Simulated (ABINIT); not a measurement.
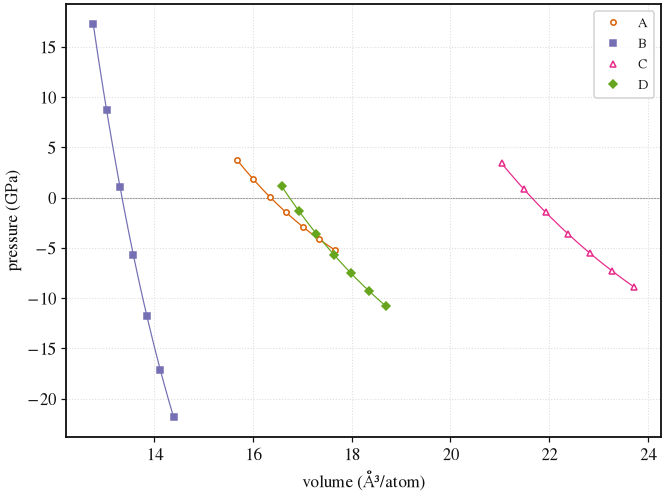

Plotted: pressure against volume, with one curve for each element, for Al, Hf, Ru and Ti (all in space group P6_3/mmc (No. 194)). The labels are replaced by letters.

Computed with ABINIT 10.8.3: plane-wave DFT, no spin polarisation; energies at scaled volumes of the given cell, shape and fractions fixed, counted from the fit's minimum, third-order Birch-Murnaghan fit. Level: PBEsol.

- occupations: Fermi–Dirac
- smearing width: 0.05 eV
- potentials: PseudoDojo NC SR PBEsol v0.4.1 standard

**Which letter stands for which compound?**

A: Al; B: Ru; C: Hf; D: Ti.

Keep in mind: pressures at fixed basis lie under the slope of the energies; the atomic fractions, and in a volume scan the shape, are frozen while scaling, which makes layered, chain and framework solids too stiff.

Run times: 4 timed runs behind this (PBEsol equation of state; inputs of 2 atoms) took 25 s to 25 min of wall time each, on one thread of various AMD EPYC and Intel Xeon processors. Launch command: `abinit run.abi > log 2>&1`. The hosts were shared with other jobs.
